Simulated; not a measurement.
A series of calculations on Mg2C3

## 1. Relaxation

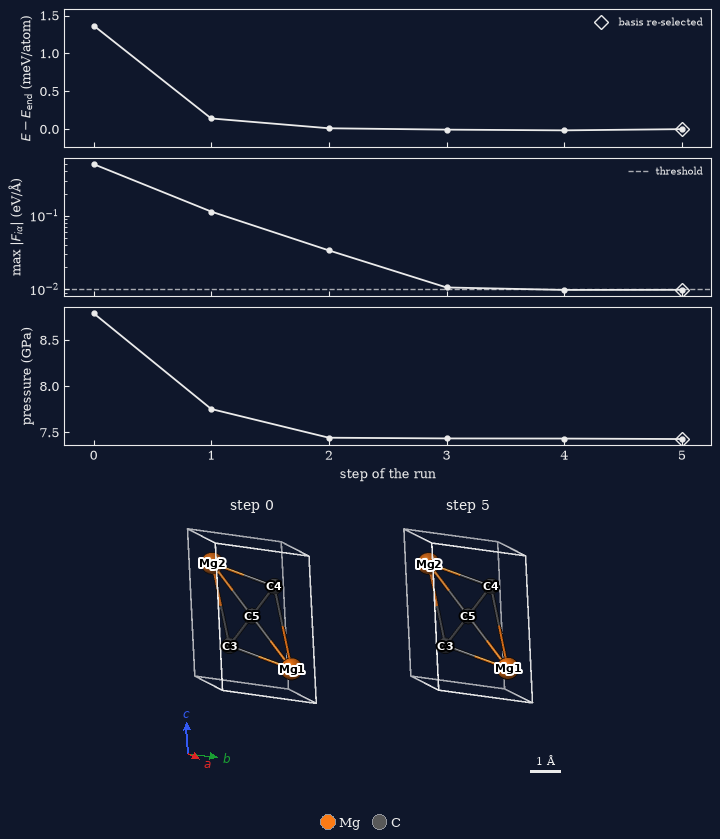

First and last geometry of a relaxation of crystalline Mg₂C₃ (set up in C2/m), with the history of the run. The picture is a ball-and-stick view of the cell of the calculation, seen slightly off an axis.

Case: volume × 0.94, shape and atoms relaxed.

All numbers below come from DFT PBE, scalar-relativistic, plane waves, PAW. (plane-wave cutoff 420 eV; k-point mesh 8 × 8 × 6; occupations gaussian; smearing width 0.02 eV; no spin polarisation; cell relaxed at fixed volume; force threshold 0.01 eV/Å; at most 30 steps)

> What do the curves and the structures tell?

It converged. The largest moves relative to the cell, 0.008 Å, are those of C3 and C4. C4 goes roughly along [3 3 1]. Largest moves by element: C 0.008 Å, Mg 0.007 Å. The drawn cell changes at constant volume: a = b unchanged at 3.293 Å, c 4.935 → 4.928 Å (−0.1 %), α 100.1° → 99.8°, β 100.1° → 99.8°, γ 88.4° → 88.3°. Near-neighbour distances that change, for instance: Mg1–C4 2.836 → 2.820 Å, C3–C5 1.314 → 1.323 Å, Mg1–C4 (another image) 2.203 → 2.209 Å, Mg1–C3 2.318 → 2.314 Å. The space group stays C2/m (No. 12). Over 4 accepted moves (5 points after the start) the energy falls by 1.4 meV per atom. Largest force component: 0.5 eV/Å at the start, 0.0098 eV/Å at the end. The pressure goes from 8.79 to 7.43 GPa. At 1 point the geometry stayed and the basis and grid were re-selected for the new cell (energy shift of less than 0.05 meV per atom at most each time).

## 2. Relaxation

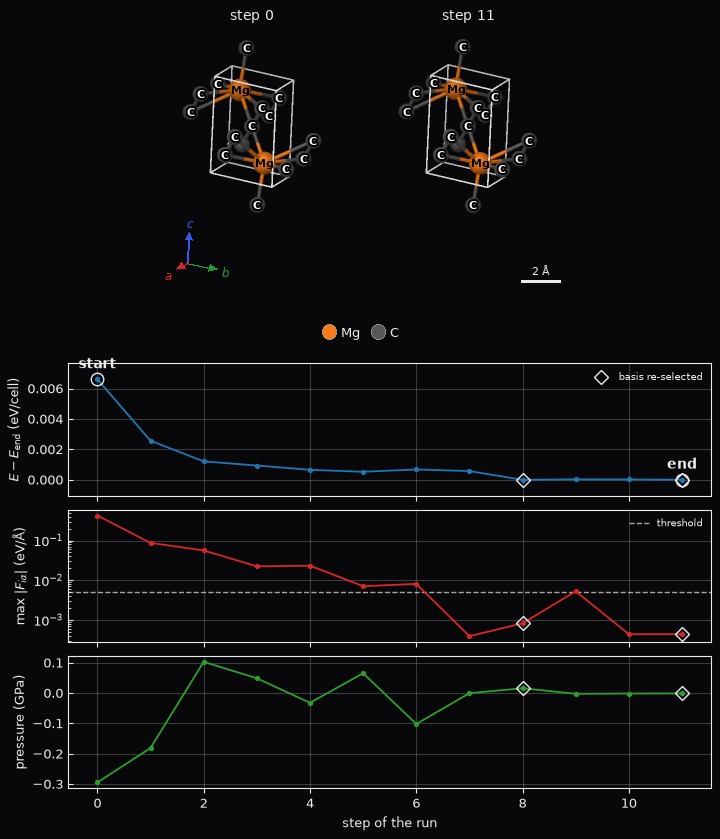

First and last geometry of a relaxation of crystalline Mg2C3 (set up in C2/m), with the history of the run. A ball-and-stick model of the cell of the calculation, seen slightly off an axis.

Computed with DFT PBE, scalar-relativistic, plane waves, PAW.

The input:
```yaml
crystal:
  lattice:
    - [2.4155, -2.35, 0.0]
    - [2.4155, 2.35, 0.0]
    - [-1.22707, 0.0, 4.83328]
  atoms:
    - { symbol: Mg, position: [0.8087, 0.8087, 0.2011] }
    - { symbol: Mg, position: [0.1913, 0.1913, 0.7989] }
    - { symbol: C, position: [0.2989, 0.2989, 0.2615] }
    - { symbol: C, position: [0.7011, 0.7011, 0.7385] }
    - { symbol: C, position: [0.5, 0.5, 0.5] }
basis:
  ecutwfc: 420
kpoints:
  mp_grid: { grid: [8, 8, 6] }
hamiltonian:
  xc: pbe
scf:
  occupations: { method: gaussian, width: 0.02 }
output:
  forces: true
  stress: true
  eigenvalues: true
  write_density: true
  write_potential: true
  elf: true
  volumetric_format: npy
relax:
  adjacent_minimum: "off"
  f_tol: 0.005
  max_steps: 80
  cell: { stress_tol: 0.05 }
```

Command:
```bash
dft run input.yaml --threads 1 --pin off --max-ram 2560MiB --backend cpu --events-out ev --progress --plain --runs-dir out
```

Question: What do the curves and the structures tell?

Answer: It converged. The energy falls by 6.6 meV per cell of the calculation in 9 accepted moves (11 points after the start). The largest force component goes from 0.42 to 0.00044 eV/Å. Pressure: −0.29 GPa at the start and 0.00 GPa at the end. At 2 points the geometry stayed and the basis and grid were re-selected for the new cell (energy shift of 0.6 meV per cell of the calculation at most each time). The largest moves relative to the cell, 0.019 Å, are those of Mg1, Mg2, C3 and C4. Mg2 goes roughly along [−1 −1 3]. By element the largest moves are Mg 0.019 Å, C 0.019 Å. The volume changes by +0.6 %, with a = b 3.370 → 3.363 Å (−0.2 %), c 4.987 → 5.041 Å (+1.1 %), α 100.2° → 100.3°, β 100.2° → 100.3°, γ 88.4° → 88.5°. Some distances before and after: Mg1–C5 2.354 → 2.384 Å, Mg1–C3 2.554 → 2.540 Å, Mg1–C5 (another image) 2.814 → 2.824 Å, Mg1–C4 2.236 → 2.243 Å. The space group stays C2/m (No. 12).

## 3. A change

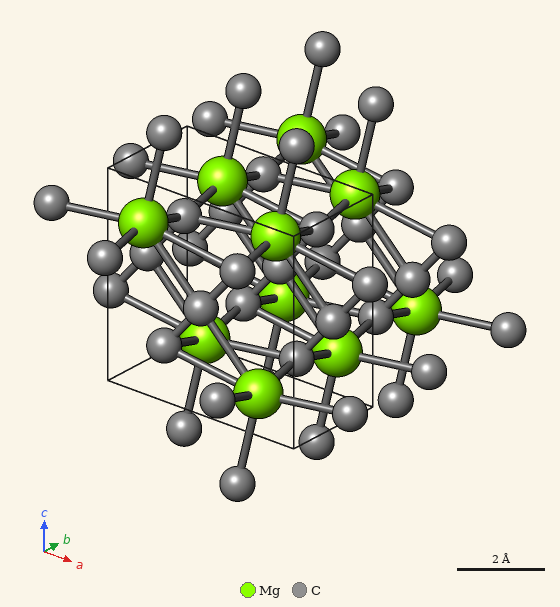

This is a crystal of Mg2C3 (set up in C2/m). Style: ball-and-stick. Shown: the conventional cell (2 times the calculation's cell), repeated 1 × 2 × 1 with one cell outlined, slightly off an axis. Lengths and directions refer to the drawn axes.

All numbers below come from an electronic-structure code, DFT PBE, scalar-relativistic, plane waves, PAW. Settings: plane-wave cutoff 420 eV; k-point mesh 8 × 8 × 6; occupations gaussian; smearing width 0.02 eV; no spin polarisation.

Now this is done to it. The volume is changed by −3.0 %. The cell's shape and the atoms are relaxed at that volume.

What does the calculation give for the changed structure?

Answer. It costs 3.4 meV per atom. Pressure: 0.0 GPa before, 3.4 GPa after. The drawn cell changes as follows: a 4.816 → 4.770 Å (−1.0 %), b 4.694 → 4.640 Å (−1.2 %), c 5.041 → 4.987 Å (−1.1 %), β 104.5° → 104.1°; the volume changes by −3.0 %. The largest moves relative to the cell, 0.007 Å, are those of Mg atoms. By element the largest moves are Mg 0.007 Å, C 0.007 Å. Some distances before and after: C–Mg 2.384 → 2.347 Å, C–Mg 2.824 → 2.793 Å, C–Mg 2.371 → 2.343 Å, C–Mg 2.540 → 2.515 Å. The space group stays C2/m (No. 12).

Wall times with 5 atoms in the input: PBE fixed-volume relaxation (2 runs), 41 to 47 s each; PBE cell relaxation, 84 s. They ran on one thread of Arm Neoverse V1. The times give a sense of scale, and aren't a controlled comparison. The hosts were shared, and the program was a development build.
